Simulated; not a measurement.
Run report: Sn, single-point calculation

System: Sn (Immm, 1 atom in the cell).
Method: DFT PBE, scalar-relativistic, plane waves, PAW, no spin polarisation.

The structure derives from an entry of the Crystallography Open Database. It belongs to a series of runs on one base structure; here: strain +0.0225 x Voigt [1, -1, 0, 0, 0, 0], atoms carried along. Figures and captions count atoms from 1; the log counts them from 0 in places.

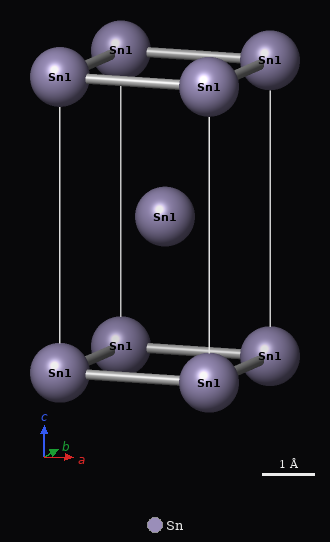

Figure 1. The structure (ball-and-stick view of the cell 2 times as large as that of the calculation, set on its symmetry axes, seen slightly off an axis; atoms are numbered from 1 in the order of the input). Near neighbours in the crystal (not all of them lie inside the picture): Sn has 4 Sn at 3.11 to 3.25 Å.

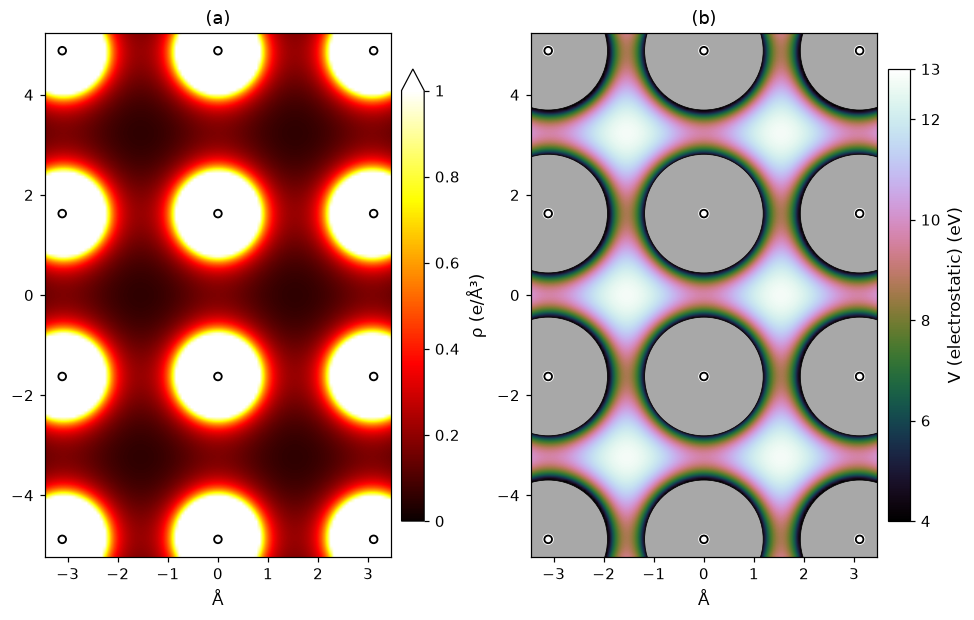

Figure 2. (a) valence pseudo-density; (b) electrostatic potential (local pseudopotential plus Hartree) felt by an electron on the (001) plane of the conventional cell. Circles mark the nuclei in the plane (Sn). Grey discs, where drawn, cover atomic cores. The section cuts through Sn sites. Sn–Sn (3.11 Å): the density is about 0.21 e/Å³ at the midpoint. Sn–Sn (3.25 Å): the density is about 0.17 e/Å³ at the midpoint. Away from the nuclei the density in this plane falls to 0.06 e/Å³ at its lowest. Outside the cores the potential energy rises away from the atoms and is highest about 2.2 Å from the nearest atoms; outside the discs it spans about 9 eV, and its zero is arbitrary. The plotted fields are those of the smooth pseudo-waves, so they aren't physical inside the PAW spheres.

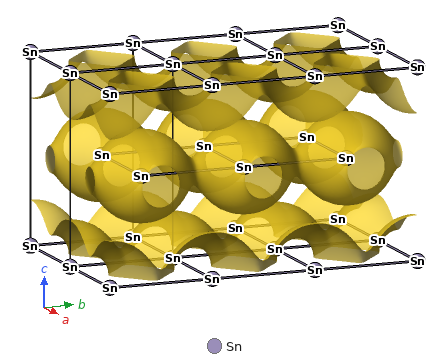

Figure 3. Isosurface of the valence charge density (pseudo) at 0.15 e/Å³ (yellow), seen slightly off an axis. Sticks mark near contacts. The outline is the cell set on symmetry axes. At this value the density is joined into sheets; it holds about 90 % of the electrons treated as valence (semicore included). On the grid the lowest density along these lines, outside the cores, is 0.21 e/Å³ (Sn–Sn, 3.11 Å) and 0.17 e/Å³ (Sn–Sn, 3.25 Å).

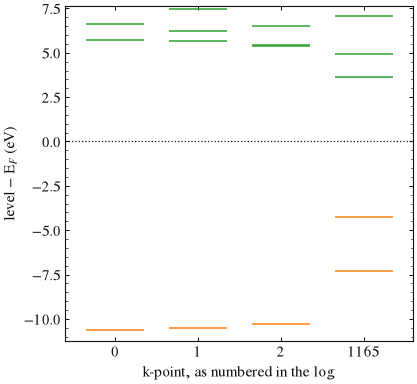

Figure 4. Kohn–Sham levels near the Fermi level (dotted) at the few k-points that the log prints; levels within 0.02 eV of each other stand side by side. The system is metallic on the full mesh.

The input that produced these results follows, with the program's output.

The input:
```yaml
crystal:
  lattice:
    - [-1.626541875, 1.554958125, 2.91565]
    - [1.626541875, -1.554958125, 2.91565]
    - [1.626541875, 1.554958125, -2.91565]
  atoms:
    - { symbol: Sn, position: [0.0, 0.0, 0.0] }
basis:
  ecutwfc: 420
kpoints:
  mp_grid: { grid: [20, 20, 20] }
hamiltonian:
  xc: pbe
scf:
  occupations: { method: gaussian, width: 0.15 }
output:
  forces: true
  stress: true
  eigenvalues: true
  write_density: true
  write_potential: true
  elf: true
  volumetric_format: npy
```

Command:
```bash
dft run input.yaml --threads 1 --pin off --max-ram 2560MiB --backend cpu --events-out ev --progress --plain --runs-dir out
```

What the program printed:
```
Engine: dft, x86_64-unknown-linux-gnu
Pseudopotentials: kind: paw
Pseudopotential: Sn, paw, valence charge 14, recommended cutoff 420 eV (normal), Sn.paw
Functional definition: PBE
  parameter kappa = 0.804
  parameter beta = 0.06672455060314922
  exchange = pbe_x(kappa = kappa, mu = beta*pi^2/3)
  correlation = pbe_c(beta = beta)
Crystal: 1 atoms, lattice volume = 29.497 Å³
Basis set: ecut = 420 eV, 569 PW (Γ), exchange–correlation on 50×50×50 points (8 copies of the dense FFT grid, shifted against one another)
Bands: 11, of which v1, the nominal top of the filled ones, is band 7 counted from 1 (6 counted from 0)
Symmetry: 8 space group operations
Space group: Immm (ITA 71), of the structure as read, at distance tolerance 3.1e-5 Å
k-points: 1166 of 8000
Non-local potential: Sn, projectors of the file, l = 0: 2, l = 1: 2, l = 2: 2, l = 3: 2
PAW form: soft (Blöchl's): semilocal exchange-correlation on the pseudo side does not see the compensation charge
PAW one-centre angular grid: Sn, 590 points (default); XC on 64 Gauss nodes
Initial density: superposition of atomic densities (neutral atoms: chi_scale 0, normalization atom), corrected by the library's trained network
Initial wavefunctions: pseudopotential atomic-orbital guess
Functional: x = pbe(κ = 0.804, μ = 0.2195149727645171), c = pbe(β = 0.06672455060314922)
SCF iter   1: F=—  HF=-6024.105318 eV  |F-HF|=—  |Δ(HF+E_count)|=         —  Δρ=8.96e-4  dr2=1.87e-4  ethr=1.77e-3  ⟨swp⟩=5.0  Hψ=74547  notcnv=0
preconditioner: auto → Kerker (q_TF=auto, 2.410 Å⁻¹)  [metal: Δε(μ)=0.003 eV  Ē_g=22.835 eV  σ=0.150 eV  W_gap=0.01  n_scr=10 (ndim 8)  ℏωp=25.6 eV  f_vac=0.000  D(μ)=0.63/eV (n_scr^D=0)]
SCF iter   2: F=—  HF=-6024.104825 eV  |F-HF|=—  |Δ(HF+E_count)|=   4.92e-4  Δρ=5.78e-4  dr2=8.27e-5  ethr=1.34e-6  ⟨swp⟩=2.1  Hψ=29402  notcnv=0
SCF iter   3: F=—  HF=-6024.104861 eV  |F-HF|=—  |Δ(HF+E_count)|=   3.55e-5  Δρ=2.20e-4  dr2=1.29e-5  ethr=5.90e-7  ⟨swp⟩=3.0  Hψ=20919  notcnv=0
SCF iter   4: F=—  HF=-6024.104865 eV  |F-HF|=—  |Δ(HF+E_count)|=   4.50e-6  Δρ=6.68e-5  dr2=9.01e-7  ethr=9.19e-8  ⟨swp⟩=2.0  Hψ=14993  notcnv=0
iter 5 did not close the SCF: its close was put off for the readings that it lacked (scf_convergence_deferred on its scf_iter line)
SCF iter   5: F=-6024.104865 eV  HF=-6024.104865 eV  |F-HF|=1.05e-8  |Δ(HF+E_count)|=   6.65e-7  Δρ=9.13e-6  dr2=1.72e-8  ethr=6.43e-9  ⟨swp⟩=2.0  Hψ=20814  notcnv=0
SCF iter   6: F=-6024.104865 eV  HF=-6024.104865 eV  |F-HF|=2.04e-10  |Δ(HF+E_count)|=   1.30e-8  Δρ=1.13e-6  dr2=3.25e-10  ethr=1.23e-10  ⟨swp⟩=6.0  Hψ=67941  notcnv=0
SCF 1 converged in 6 iterations: F = -6024.104865 eV  dr2 = 3.25e-10
  greatest PAW one-centre occupation: 0.991 electrons in one spin orbital (limit 2), on the Sn atom at site 0 (counted from 0), in its partial waves of l = 2
SCF converged after 6 iterations
Free energy (F): -6024.104865 eV
Harris-Foulkes:  -6024.104865 eV  (|F-HF|=2.04e-10)
Internal energy: -6024.097803 eV  (E = F + TS)
E sigma→0 (E₀):  -6024.101334 eV
Entropy (-TS):   -0.007062 eV (-7.062 meV/atom)
Fermi energy:    9.718734 eV
--- Per-component energies (eV) ---
  E_band       = -96.620079
  E_kinetic    = 185.209201
  E_local      = -889.126458  (includes V_loc(G=0)·N_el)
  E_nonlocal   = -32.749386
  E_hartree    = 544.243057
  E_xc         = -382.484698
  E_vxc        = -95.752472  (∫ρ·V_xc dr)
  E_paw        = -4134.705586  (= ΣΔE_a)
  E_vpaw       = -352.687248  (= ΣTr[D̂ρ^β])
  E_aug_tail   = -0.000000  (compensation charges beyond the density's cutoff)
  E_ewald      = -1314.483932
  E_smearing   = -0.007062  (= −TS)
  E_closure    = 0.000000  (closes the sum)
  Σ components = -6024.104865   (vs F -6024.104865, Δ=0.00e0)
--- Forces (eV/Å), atoms counted from 1 ---
  atom   1  Sn     0.00000000     0.00000000     0.00000000
  max |Σ_I F_I| component: 0.00e0 eV/Å
--- Stress (GPa, compression-positive) ---
       -2.201962       0.000000       0.000000
        0.000000       1.212040       0.000000
        0.000000       0.000000      -3.486640
  P = ⅓ Tr σ = -1.4922 GPa (-14.922 kbar)
--- Band table (eV; the first three rows and the last of 1166) ---
  k-point 0: bands = ["-11.9483", "-11.8509", "-11.7813", "-11.7557", "-11.6816", "-0.8786", "15.4295", "16.3495", "17.6493", "20.1831", "20.6279"]
  k-point 1: bands = ["-11.9398", "-11.8476", "-11.7820", "-11.7574", "-11.6850", "-0.8023", "15.3617", "15.9618", "17.1870", "19.9539", "20.2846"]
  k-point 2: bands = ["-11.9151", "-11.8381", "-11.7847", "-11.7613", "-11.6951", "-0.5731", "15.0943", "15.1354", "16.2357", "19.0778", "20.0147"]
  k-point 1165: bands = ["-11.9710", "-11.8640", "-11.7145", "-11.6983", "-11.6689", "2.4474", "5.4838", "13.3537", "14.6516", "16.7972", "18.1251"]
```

Key numbers:

- outcome: converged
- space group (tolerance 0.01 Å): Immm (71)
- electrons treated: 14
- free energy: −6024.1049 eV
- Fermi energy: 9.719 eV
- gap on the k-point mesh: none (metallic)
- pressure: −1.49 GPa
- largest force (length of the vector): under 0.001 eV/Å
- hardware: 1 thread of Intel Xeon @ 2.50GHz (Skylake/Cascade Lake), 192 GiB of memory available, shared host
- wall time: 42 s
- peak memory: 0.67 GiB
